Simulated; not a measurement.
## Electronic structure of ScS in real space

Input file:

```
crystal:
  lattice:
    - [0.0, 2.6169907401, 2.6169907401]
    - [2.6169907401, 0.0, 2.6169907401]
    - [2.6169907401, 2.6169907401, 0.0]
  atoms:
    - { symbol: Sc, position_ang: [2.61699074, 2.61699074, 2.61699074] }
    - { symbol: S, position_ang: [0.0, 0.0, 0.0] }
hamiltonian:
  xc: cam_b3lyp
  pseudopotentials: { kind: paw, partial_waves: polarizable }
  dispersion: d4
kpoints:
  mp_grid: { grid: [5, 5, 5] }
scf:
  occupations: { method: methfessel_paxton, width: 0.1 }
output:
  forces: true
  stress: true
  eigenvalues: true
  write_density: true
  write_potential: true
  elf: true
  volumetric_format: npy
```

Command:

```sh
dft run input.yaml --threads 1 --pin off --max-ram 2560MiB --backend cpu --events-out ev --progress --plain --runs-dir out
```

Below, planes, directions and counts refer to the conventional cell (a = 5.23 Å, b = 5.23 Å, c = 5.23 Å, α = 90.00°, β = 90.00°, γ = 90.00°).

Space group Fm-3m; computed pressure about −6 GPa in this cell.

The calculation used Kohn-Sham DFT of a periodic cell, CAM-B3LYP with D4, built-in PAW polarizable.

In a PAW calculation such maps are meaningful between the atoms, not at the nuclei.

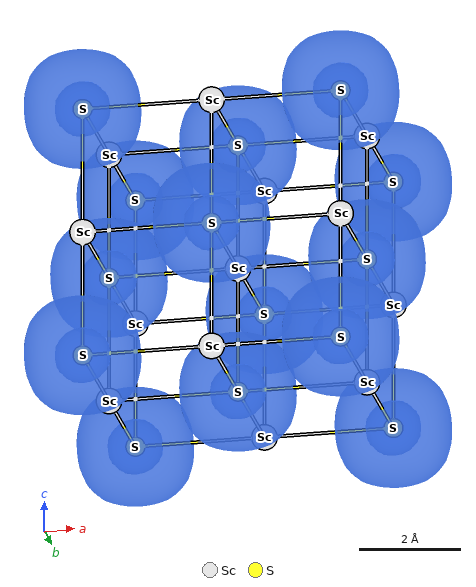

Figure 1. Isosurface of the ELF at 0.7 (blue), seen at an oblique angle. Only the valence region is drawn (cores and ρ < 0.01 e/Å³ removed). Sticks mark near contacts.

Where are the electrons localised?

Answer. At this value the surface marks out four regions wrapped around S (the valence shell of each), counted in one cell of 8 atoms. Any copies at cell faces, edges or corners count once. Along the contacts the grid gives the following. Sc–S (2.62 Å): the ELF peaks at about 0.85 in the valence shell of S, 0.9 Å from its nucleus, and is about 0.30 at the midpoint.

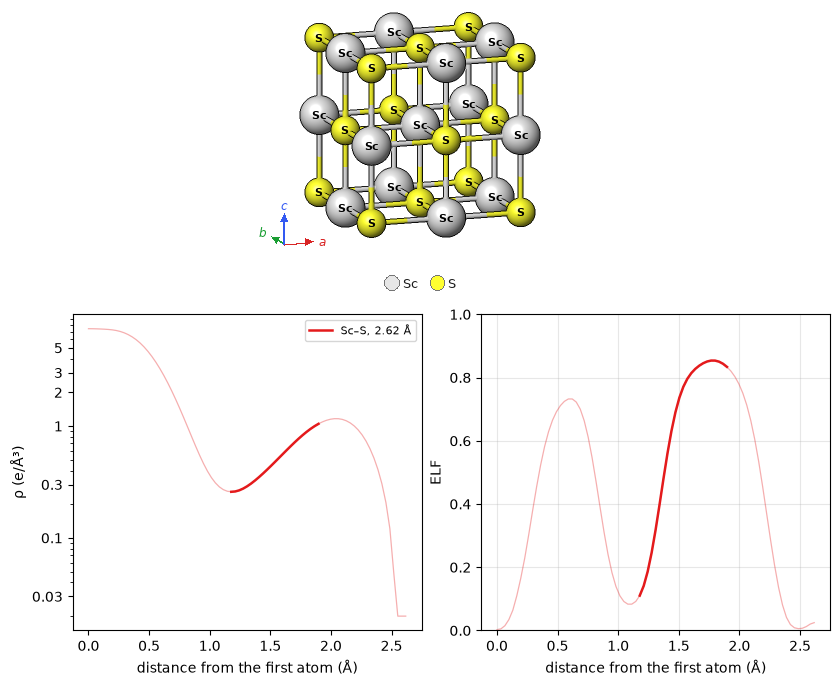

Figure 2. Valence pseudo-density and ELF along straight lines between neighbouring atoms. Thin, pale parts lie inside the atomic spheres. The structure is drawn too.

What can be read from the curves?

Answer. Sc–S (2.62 Å): ρ at the midpoint is about 0.29 e/Å³; the ELF peaks at about 0.85 in the valence shell of S, 0.9 Å from its nucleus, and is about 0.30 at the midpoint.

Does the calculation make it a metal, or give it a gap?

Answer. It is gapless in this calculation (a metal or semimetal).

Timing: the CAM-B3LYP+D4 single point behind this (2 atoms in its input) took 23 s (wall time) on one thread of Arm Neoverse V1, with a peak memory of 0.81 GiB. The host was shared, and the program was a development build.
